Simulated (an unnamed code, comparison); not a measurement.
System: YRu₂Si₂, space group I4/mmm (No. 139).

How it was computed, with the unnamed code: density functional and related methods for the ideal system with static nuclei, beside a published experiment.

The measurement: quoted experimental structure.

Settings: LDA: 420 eV, k mesh 12×12×12, own relaxed cell; PBE: 420 eV, k mesh 12×12×12, own relaxed cell; PBE+D3(BJ): 420 eV, k mesh 12×12×12, own relaxed cell; PBEsol: 420 eV, k mesh 12×12×12, own relaxed cell; r2SCAN: 500 eV, k mesh 12×12×12, own relaxed cell.

Describe the result: the lattice constant c (I4/mmm, standard setting) by several levels of theory beside the measured value. The cases: LDA; PBE; PBE+D3(BJ); PBEsol; r2SCAN.

The measured value is 9.546 ± 0.002 Å. Nearest: r2SCAN. From nearest to farthest: r2SCAN 9.536 (−0.1 %); PBEsol 9.507 (−0.4 %); PBE 9.593 (+0.5 %); PBE+D3(BJ) 9.477 (−0.7 %); LDA 9.430 (−1.2 %) (values in Å). The measurement lies within the span of the levels: LDA falls short and PBE overshoots, the usual pattern of over- and underbinding.

```tsv
source	lattice constant (Å)
LDA	9.430
PBE	9.593
PBE+D3(BJ)	9.477
PBEsol	9.507
r2SCAN	9.536
measured	9.546
```

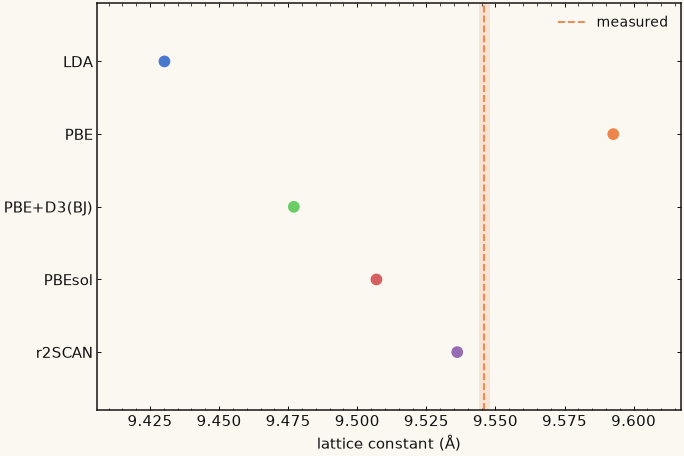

Note: measured value quoted from an earlier experiment; about the measurement: Literature value from cited reference; measurement temperature not stated; about the measurement and the calculation: same quantity of the same phase; measurement temperature not stated, computed for static nuclei; runs made as convergence tests (coarser mesh, lower cutoff, thinner slab) are left out here.

Notes kept with the whole set of runs made for this paper; some concern runs or levels that aren't shown here:
- Warning in the output of PBE, cutoff lowered to 240 eV probe on 6×6×6, PBE, cutoff lowered to 240 eV prerelax on 6×6×6, PBE, cutoff lowered to 240 eV relax on 12×12×12, PBE, cutoff lowered to 240 eV tightm on 12×12×12, PBE, cutoff lowered to 240 eV static on 12×12×12: Warning: basis.ecutwfc = 240 eV is below the records' recommended 420 eV, and the density's cutoff is lower with it unless basis.ecutrho_ratio is high enough to keep the records' density cutoff: compare with a run at a higher cutoff
- Levels not marked +SOC leave out spin-orbit coupling, which matters for the bands of elements this heavy.
- The levels marked 'coarse k mesh' or 'cutoff lowered' are unconverged on purpose, to show what the saving costs.
- The runs used are flagged as follows: the cutoff lies below the one recommended for the datasets (PBE, cutoff lowered to 240 eV probe on 6×6×6, PBE, cutoff lowered to 240 eV prerelax on 6×6×6, PBE, cutoff lowered to 240 eV relax on 12×12×12, PBE, cutoff lowered to 240 eV tightm on 12×12×12).
- The levels differ in their occupations: smearing of 0.15 eV for PBE, coarse k mesh, PBE, cutoff lowered to 240 eV; smearing of 0.1 eV for LDA, PBE, PBE+D3(BJ), PBEsol, r2SCAN, PBE+SOC.
- A check of the database entry that serves as start cell says: ideal inner coordinates, not refined. It is no reference to that extent; relaxed levels don't depend on it.

Wall time of the runs with 5 atoms in the input, where recorded: PBE single point (3 runs), 2.1 to 11 s each on 1 to 2 threads; PBE cell relaxation (8 runs), 13 s to 7.6 min each on 1 to 2 threads; LDA cell relaxation, 2.1 min on 2 threads; PBE+D3(BJ) cell relaxation, 2.4 min on 2 threads; PBEsol cell relaxation, 2.5 min on 2 threads; r2SCAN cell relaxation, 4 min on 2 threads. They ran on various Arm Neoverse and Intel Xeon processors. Launch command of the longest: `dft run input.yaml --threads 1 --pin off --max-ram 2560MiB --backend cpu --events-out ev --progress --plain --runs-dir out`. This isn't a like-for-like benchmark. The hosts were shared, and the unnamed code was a development build.
